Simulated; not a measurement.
Field-gradient calculation, with input and output: ScBiO$_{3}$ (part 2 of 2)

ScBiO$_{3}$ (Cc, 20 atoms in the cell); DFT, r2SCAN, plane-wave PAW, default files, scalar-relativistic, no spin polarisation; cutoff 500 eV, 5×5×3 k-mesh, Fermi–Dirac smearing of 0.02 eV. The structure derives from a Materials Project entry. It belongs to a series of runs on one base structure; here: functional r2SCAN.

Geometry of the input (Å; fractional positions):
```
4.9905  -2.9471  0.0000
4.9905  2.9471  0.0000
-3.2908  0.0000  9.6012
Sc 0.4953  0.9860  0.5010
Sc 0.7434  0.2405  0.2506
Sc 0.9860  0.4953  0.0010
Sc 0.2405  0.7434  0.7506
Bi 0.0406  0.6794  0.3667
Bi 0.6794  0.0406  0.8667
Bi 0.9456  0.3132  0.6328
Bi 0.3132  0.9456  0.1328
O  0.6930  0.6119  0.3702
O  0.8184  0.8564  0.6644
O  0.2562  0.8846  0.5819
O  0.7256  0.0977  0.4212
O  0.0947  0.1718  0.8351
O  0.3589  0.3097  0.1381
O  0.8564  0.8184  0.1644
O  0.3097  0.3589  0.6381
O  0.0977  0.7256  0.9212
O  0.6119  0.6930  0.8702
O  0.1718  0.0947  0.3351
O  0.8846  0.2562  0.0819
```

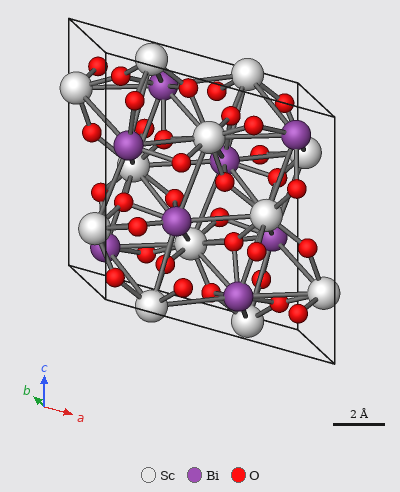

**Figure 1.** The input geometry (ball-and-stick view of the cell 2 times as large as that of the calculation, set on its symmetry axes, seen slightly off an axis).

## Output, continued
```
--- PAW observables at the nuclei: V_zz in 10²¹ V/m², potentials from the cell's mean, atoms counted from 1 ---
  atom   1  Sc V_zz =    +2.959137   η = 0.4701   by run symmetry: allowed   C_q = -15.7414 MHz
            electrostatic potential = -2371.035968 V   contact ρ = 48503.108592 e/Å³
  atom   2  Sc V_zz =    -1.972544   η = 0.1598   by run symmetry: allowed   C_q = +10.4931 MHz
            electrostatic potential = -2370.999925 V   contact ρ = 48503.057566 e/Å³
  atom   3  Sc V_zz =    +2.959137   η = 0.4701   by run symmetry: allowed   C_q = -15.7414 MHz
            electrostatic potential = -2371.035968 V   contact ρ = 48503.108592 e/Å³
  atom   4  Sc V_zz =    -1.972544   η = 0.1598   by run symmetry: allowed   C_q = +10.4931 MHz
            electrostatic potential = -2370.999925 V   contact ρ = 48503.057566 e/Å³
  atom   5  Bi V_zz =   -38.735668   η = 0.2270   by run symmetry: allowed   C_q = +483.2981 MHz
            electrostatic potential = -17829.334872 V   contact ρ = 17899148.827468 e/Å³
  atom   6  Bi V_zz =   -38.735668   η = 0.2270   by run symmetry: allowed   C_q = +483.2981 MHz
            electrostatic potential = -17829.334872 V   contact ρ = 17899148.827468 e/Å³
  atom   7  Bi V_zz =   -34.589543   η = 0.3487   by run symmetry: allowed   C_q = +431.5677 MHz
            electrostatic potential = -17829.324680 V   contact ρ = 17899176.848665 e/Å³
  atom   8  Bi V_zz =   -34.589543   η = 0.3487   by run symmetry: allowed   C_q = +431.5677 MHz
            electrostatic potential = -17829.324680 V   contact ρ = 17899176.848665 e/Å³
  atom   9  O  V_zz =    +5.294710   η = 0.2530   by run symmetry: allowed   C_q = -3.2749 MHz
            electrostatic potential = -626.727037 V   contact ρ = 2152.920343 e/Å³
  atom  10  O  V_zz =    +4.704981   η = 0.1926   by run symmetry: allowed   C_q = -2.9101 MHz
            electrostatic potential = -626.891004 V   contact ρ = 2152.934503 e/Å³
  atom  11  O  V_zz =    +4.234822   η = 0.1580   by run symmetry: allowed   C_q = -2.6193 MHz
            electrostatic potential = -626.718803 V   contact ρ = 2152.923641 e/Å³
  atom  12  O  V_zz =    +4.590478   η = 0.0878   by run symmetry: allowed   C_q = -2.8393 MHz
            electrostatic potential = -626.694604 V   contact ρ = 2152.969479 e/Å³
  atom  13  O  V_zz =    +4.543076   η = 0.3099   by run symmetry: allowed   C_q = -2.8100 MHz
            electrostatic potential = -626.864717 V   contact ρ = 2152.958052 e/Å³
  atom  14  O  V_zz =    +5.427390   η = 0.3030   by run symmetry: allowed   C_q = -3.3570 MHz
            electrostatic potential = -626.667824 V   contact ρ = 2152.986908 e/Å³
  atom  15  O  V_zz =    +4.704981   η = 0.1926   by run symmetry: allowed   C_q = -2.9101 MHz
            electrostatic potential = -626.891004 V   contact ρ = 2152.934503 e/Å³
  atom  16  O  V_zz =    +5.427390   η = 0.3030   by run symmetry: allowed   C_q = -3.3570 MHz
            electrostatic potential = -626.667824 V   contact ρ = 2152.986908 e/Å³
  atom  17  O  V_zz =    +4.590478   η = 0.0878   by run symmetry: allowed   C_q = -2.8393 MHz
            electrostatic potential = -626.694604 V   contact ρ = 2152.969479 e/Å³
  atom  18  O  V_zz =    +5.294710   η = 0.2530   by run symmetry: allowed   C_q = -3.2749 MHz
            electrostatic potential = -626.727037 V   contact ρ = 2152.920343 e/Å³
  atom  19  O  V_zz =    +4.543076   η = 0.3099   by run symmetry: allowed   C_q = -2.8100 MHz
            electrostatic potential = -626.864717 V   contact ρ = 2152.958052 e/Å³
  atom  20  O  V_zz =    +4.234822   η = 0.1580   by run symmetry: allowed   C_q = -2.6193 MHz
            electrostatic potential = -626.718803 V   contact ρ = 2152.923641 e/Å³
--- Band table (eV; the first three rows and the last of 24) ---
  k-point 0: bands = ["-40.6904", "-40.6898", "-40.6769", "-40.6763", "-18.4758", "-18.4716", "-18.4452", "-18.4256", "-18.4235", "-18.4165", "-18.3951", "-18.3825", "-18.3788", "-18.3536", "-18.3481", "-18.3212", "-13.8989", "-13.8970", "-13.8868", "-13.8824", "-13.8682", "-13.8666", "-13.8560", "-13.8481", "-13.7937", "-13.7899", "-13.7807", "-13.7770", "-13.7709", "-13.7620", "-13.7425", "-13.7337", "-13.7163", "-13.7064", "-13.6983", "-13.6884", "-9.8357", "-9.1737", "-9.1068", "-8.6086", "-8.5024", "-8.4074", "-8.3242", "-8.1677", "-8.1605", "-8.0273", "-7.9905", "-7.9439", "-0.4662", "-0.4052", "-0.3239", "0.4682", "3.9356", "4.2479", "4.3129", "4.6760", "4.9199", "5.0801", "5.1523", "5.1924", "5.3483", "5.6430", "5.8354", "5.8801", "5.9706", "6.0286", "6.1890", "6.3685", "6.6570", "6.6607", "6.6899", "6.8096", "7.0355", "7.3743", "7.3983", "7.5685", "7.6151", "7.6539", "7.6735", "7.8860", "7.8924", "7.8998", "8.0358", "8.1590", "8.2368", "8.2386", "8.3343", "8.4047", "12.5989", "12.9526", "13.3955", "13.4239", "13.5777", "13.8290", "14.0835", "14.1044", "14.1589", "14.3129", "14.4786", "14.5568", "14.5813", "14.6137", "14.7546", "14.8182", "14.8261", "14.9638", "14.9853", "15.1249"]
  k-point 1: bands = ["-40.6903", "-40.6900", "-40.6768", "-40.6765", "-18.4700", "-18.4672", "-18.4457", "-18.4433", "-18.4306", "-18.4157", "-18.3865", "-18.3835", "-18.3591", "-18.3583", "-18.3480", "-18.3295", "-13.8979", "-13.8970", "-13.8872", "-13.8854", "-13.8654", "-13.8651", "-13.8554", "-13.8515", "-13.7928", "-13.7910", "-13.7804", "-13.7792", "-13.7672", "-13.7634", "-13.7402", "-13.7358", "-13.7141", "-13.7095", "-13.6950", "-13.6903", "-9.7365", "-9.4710", "-8.8886", "-8.7149", "-8.4471", "-8.3919", "-8.2456", "-8.1323", "-8.1260", "-8.0529", "-8.0231", "-8.0171", "-0.5318", "-0.5160", "-0.0370", "0.3102", "4.1804", "4.3459", "4.4374", "4.5809", "4.7771", "5.1047", "5.1934", "5.3567", "5.3608", "5.4403", "5.6272", "5.7993", "6.0724", "6.1523", "6.1702", "6.3008", "6.3237", "6.4109", "6.7584", "7.0461", "7.1500", "7.2442", "7.4279", "7.4902", "7.5770", "7.6176", "7.7283", "7.7789", "7.8343", "7.9294", "8.0946", "8.1679", "8.2654", "8.3153", "8.4425", "8.5178", "13.0085", "13.2689", "13.4268", "13.5268", "13.7290", "13.9216", "13.9922", "14.0384", "14.1333", "14.1990", "14.2962", "14.3778", "14.3817", "14.5519", "14.6461", "14.6739", "14.7373", "14.7943", "14.9929", "15.0122"]
  k-point 2: bands = ["-40.6902", "-40.6898", "-40.6769", "-40.6765", "-18.4777", "-18.4636", "-18.4520", "-18.4365", "-18.4295", "-18.4130", "-18.3991", "-18.3778", "-18.3589", "-18.3577", "-18.3419", "-18.3303", "-13.8983", "-13.8932", "-13.8875", "-13.8821", "-13.8711", "-13.8643", "-13.8561", "-13.8516", "-13.7941", "-13.7904", "-13.7799", "-13.7780", "-13.7701", "-13.7628", "-13.7412", "-13.7356", "-13.7142", "-13.7075", "-13.6975", "-13.6914", "-9.7356", "-9.1630", "-9.0563", "-8.7006", "-8.4665", "-8.3746", "-8.3193", "-8.2042", "-8.1546", "-8.1036", "-8.0348", "-7.9746", "-0.5378", "-0.4948", "-0.2607", "0.3259", "4.0682", "4.3983", "4.5876", "4.8105", "4.9932", "5.1042", "5.2451", "5.3370", "5.4394", "5.6731", "5.7744", "5.9718", "6.0370", "6.1323", "6.2962", "6.4909", "6.5650", "6.6815", "6.7729", "6.8513", "6.9896", "7.1566", "7.3130", "7.3660", "7.4929", "7.5146", "7.6671", "7.6987", "7.7733", "7.9122", "7.9683", "8.1114", "8.1647", "8.2492", "8.3778", "8.4969", "12.7454", "13.0071", "13.4023", "13.5506", "13.5961", "13.7108", "13.8365", "14.0130", "14.0540", "14.1479", "14.2649", "14.3564", "14.4269", "14.4901", "14.6103", "14.6496", "14.7404", "14.8385", "14.9279", "15.0577"]
  k-point 23: bands = ["-40.6898", "-40.6898", "-40.6769", "-40.6769", "-18.4835", "-18.4768", "-18.4523", "-18.4407", "-18.4174", "-18.4099", "-18.3900", "-18.3872", "-18.3644", "-18.3519", "-18.3365", "-18.3302", "-13.8931", "-13.8881", "-13.8841", "-13.8826", "-13.8728", "-13.8720", "-13.8599", "-13.8528", "-13.7985", "-13.7953", "-13.7773", "-13.7753", "-13.7710", "-13.7696", "-13.7416", "-13.7367", "-13.7133", "-13.7121", "-13.6947", "-13.6919", "-9.2136", "-9.1326", "-8.9716", "-8.8684", "-8.5830", "-8.4184", "-8.3088", "-8.2529", "-8.2247", "-8.2124", "-8.1082", "-8.0916", "-0.7073", "-0.5515", "-0.1434", "-0.0882", "4.5996", "4.7851", "5.0087", "5.0783", "5.1496", "5.1789", "5.4102", "5.5362", "5.7310", "5.7681", "5.8738", "6.0553", "6.2342", "6.2448", "6.4102", "6.4717", "6.6223", "6.6624", "6.7744", "6.8118", "6.8912", "7.0145", "7.1317", "7.1952", "7.3369", "7.4105", "7.4745", "7.5850", "7.6530", "7.7575", "7.8473", "7.9322", "8.2686", "8.3600", "8.4624", "8.5306", "12.2525", "12.6461", "12.9603", "13.3078", "13.4432", "13.5635", "13.6664", "13.8130", "13.8867", "13.9677", "14.1034", "14.1417", "14.2074", "14.2939", "14.3784", "14.4517", "14.6165", "14.8240", "14.8853", "14.9472"]
--- Löwdin populations: 20 sites ---
  site symbol       q [e]
     0     Sc      9.7678
     1     Sc      9.7713
     2     Sc      9.7678
     3     Sc      9.7713
     4     Bi     13.5216
     5     Bi     13.5216
     6     Bi     13.5167
     7     Bi     13.5167
     8      O      6.8356
     9      O      6.8451
    10      O      6.8360
    11      O      6.8358
    12      O      6.8485
    13      O      6.8399
    14      O      6.8451
    15      O      6.8399
    16      O      6.8358
    17      O      6.8356
    18      O      6.8485
    19      O      6.8360
  spilling = 0.004338 (of n_electrons = 176.000000)
```

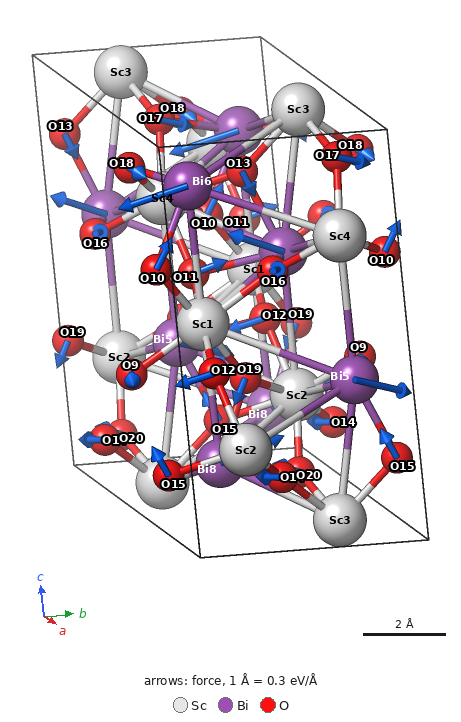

**Figure 2.** Forces on the atoms as blue arrows (ball-and-stick view of the cell 2 times as large as that of the calculation, set on its symmetry axes, seen slightly off an axis; atoms are numbered from 1 in the order of the input); the smallest are left out. The largest act on Bi5, Bi6 (0.55 eV/Å); Bi7, Bi8 (0.52 eV/Å); O12, O17 (0.31 eV/Å); O11, O20 (0.28 eV/Å), among others. The geometry is not a stationary point of this energy.

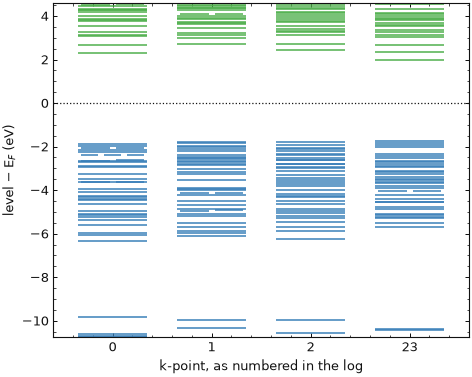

**Figure 3.** Kohn–Sham levels near the Fermi level (dotted) at the few k-points that the log prints; levels within 0.02 eV of each other stand side by side. Among these points the highest filled and lowest empty levels are 3.72 eV apart; the gap on the full mesh, 3.25 eV, has an edge at a point that isn't printed.

Time and hardware: the run behind this (20 atoms in its input) took 4.3 min (wall time) on one thread of Arm Neoverse V1. Command: `dft run input.yaml --threads 1 --pin off --max-ram 3072MiB --backend cpu --events-out ev --progress --plain --runs-dir out`. The host was shared, and the program was a development build.
